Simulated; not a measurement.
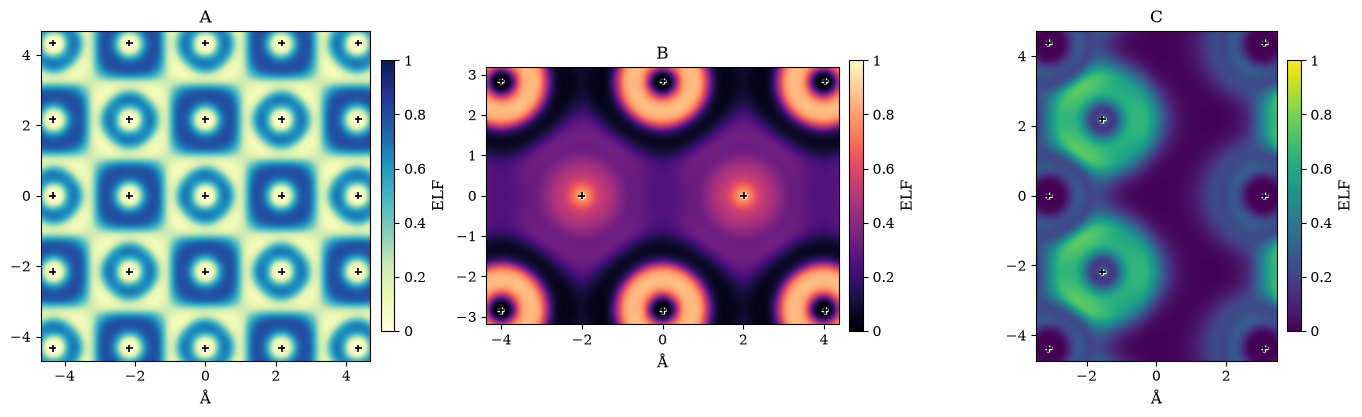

The electron localisation function of 3 systems, each on a plane through atoms (crosses mark nuclei in the plane).

Level of theory: DFT PBE, scalar-relativistic, plane waves, PAW.

System 1: InAs, the (101) plane of the conventional cell. Space group F-43m.

System 2: TiC, the (010) plane of the conventional cell. Space group Fm-3m; computed without spin polarisation.

```cif
data_structure
_symmetry_space_group_name_H-M 'P 1'
_symmetry_Int_Tables_number 1
_cell_length_a 4.3328
_cell_length_b 4.3328
_cell_length_c 4.3328
_cell_angle_alpha 90.000
_cell_angle_beta 90.000
_cell_angle_gamma 90.000
_cell_volume 81.34
loop_
_atom_site_label
_atom_site_type_symbol
_atom_site_fract_x
_atom_site_fract_y
_atom_site_fract_z
_atom_site_occupancy
Ti1 Ti 0.00000 0.00000 0.00000 1
Ti2 Ti 0.50000 0.50000 0.00000 1
Ti3 Ti 0.50000 0.00000 0.50000 1
Ti4 Ti 0.00000 0.50000 0.50000 1
C1 C 0.50000 0.00000 0.00000 1
C2 C 0.00000 0.50000 0.00000 1
C3 C 0.00000 0.00000 0.50000 1
C4 C 0.50000 0.50000 0.50000 1
```

System 3: SrHg, the (101) plane of the conventional cell. Space group Pm-3m.

> Which map belongs to which system?

Panel A is system 2, TiC: the plane holds Ti and C. Ti–C (2.17 Å): the ELF peaks at about 0.80 in the valence shell of C, 0.7 Å from its nucleus, and is about 0.30 at the midpoint. Panel B is system 3, SrHg: the plane holds Sr and Hg. Sr–Hg (3.48 Å): the ELF is about 0.15 at the midpoint (no localised pair shows between them). Panel C is system 1, InAs: the plane holds In and As. In–As (2.68 Å): the ELF peaks at about 0.75 between the atoms.

Wall-clock times with 2 atoms in the input: PBE cell relaxation, 18 s; PBE single point (2 runs), 17 to 25 s each. They ran on one thread of Arm Neoverse V1 (where recorded). Launch command: `dft run input.yaml --threads 1 --pin off --max-ram 2560MiB --backend cpu --events-out ev --progress --plain --runs-dir out`. The times give a sense of scale, and aren't a controlled comparison. Some hosts were shared, and the program was a development build.
